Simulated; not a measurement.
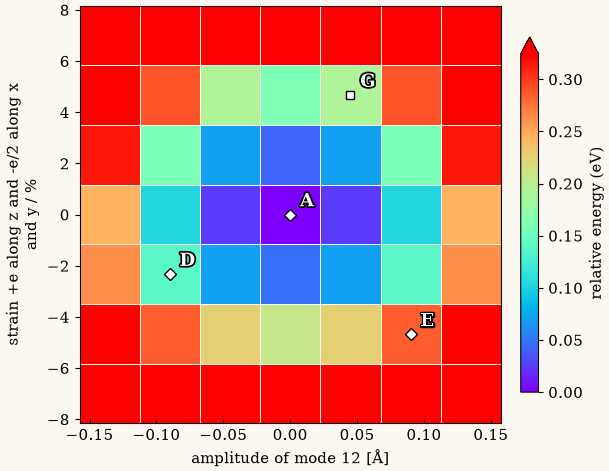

ZrO2 (I4_1/amd, No. 141; 6 atoms in the cell). 
- The energy is mapped over a normal mode and a strain (zone-centre modes of the 6-atom cell of this scan) (x along [1 0 0], y along [0 1 0], z along [0 0 1] of the conventional cell).
- First axis: amplitude of mode 12 (426 cm⁻¹), largest displacement in the unstrained cell. Second axis: strain +e along z and -e/2 along x and y.
- Nothing is relaxed (the pattern is fixed in fractional coordinates).
- The scan uses a 7 × 7 grid; 28 points were computed and 21 follow by symmetry.
- Points are written as (first, second).
- All energies are given in eV per cell relative to the lowest grid point.
- All numbers below come from DFT PBE, scalar-relativistic, plane waves, PAW. Settings: cutoff 520 eV, k-mesh 8×8×8, gaussian smearing 0.05 eV, no spin polarisation.

In the figure: one coloured cell a grid point, one colour for all values above the top of the scale, lettered points.

> What kind of point is each of A, D, E, G: minimum, saddle, maximum or slope?

A: minimum; D: on a slope; E: on a slope; G: on a slope. (In these two coordinates alone; a stationary point may lie a little off the grid point.)

> Rank the lettered points by energy, lowest first.

A (0.000 eV), D (0.139 eV), G (0.191 eV), E (0.286 eV).

PAW datasets: the set soft_1.

The run behind this (6 atoms in its input) took 13 min (wall time) on 2 threads of Intel Xeon at 2.5 GHz (Skylake/Cascade Lake). Launch command: `dft run input.yaml --threads 2 --pin off --max-ram 4096MiB --backend cpu --events-out ev --progress --plain --runs-dir out`. The host was shared with other jobs. The program was a development build.
